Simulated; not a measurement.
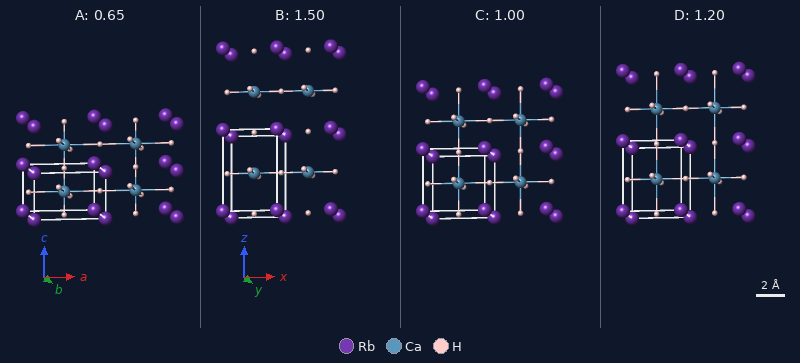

Energy scan for solid RbCaH3 (Pm-3m), in which the ratio of the cell's length along z to its lengths across, counted as 1 for the reference, is changed at fixed volume (a tetragonal or Bain path), with the atoms kept at their fractional coordinates. x, y and z are the Cartesian axes of the input. A ball-and-stick model of the cell of the calculation, repeated 2 × 1 × 2 with one cell outlined, seen along the b axis, with a slight tilt.

The calculation used DFT LDA, scalar-relativistic, plane waves, PAW. Settings: plane-wave cutoff 420 eV; k-point mesh 6 × 6 × 6; occupations gaussian; smearing width 0.05 eV; no spin polarisation. Energies (free energies at the smearing named) are counted from the cell as listed in its source, which wasn't relaxed.

> Order these geometries by energy, lowest first.

Lowest first: C (the relative ratio 1.00, 0 meV/atom), D (the relative ratio 1.20, 45 meV/atom), B (the relative ratio 1.50, 204 meV/atom), A (the relative ratio 0.65, 412 meV/atom). Over the whole scan: the lowest computed point lies at the relative ratio 1.00 (0 meV/atom). The unrelaxed reference is under a pressure of −2.4 GPa. The distortion takes the space group from Pm-3m to P4/mmm. At the relative ratio 1.50 the cell of the drawing goes a 4.547 → 3.972 Å, b 4.547 → 3.972 Å, c 4.547 → 5.958 Å.

Timing: 13 of the runs behind this (LDA single point; inputs of 5 atoms) needed 2.8 to 7.4 s of wall time each (median 5.3 s), on one thread of Arm Neoverse N1. Launch command: `dft run input.yaml --threads 1 --pin off --max-ram 2560MiB --backend cpu --events-out ev --progress --plain --runs-dir out`. The hosts were shared with other jobs. The program was a development build.
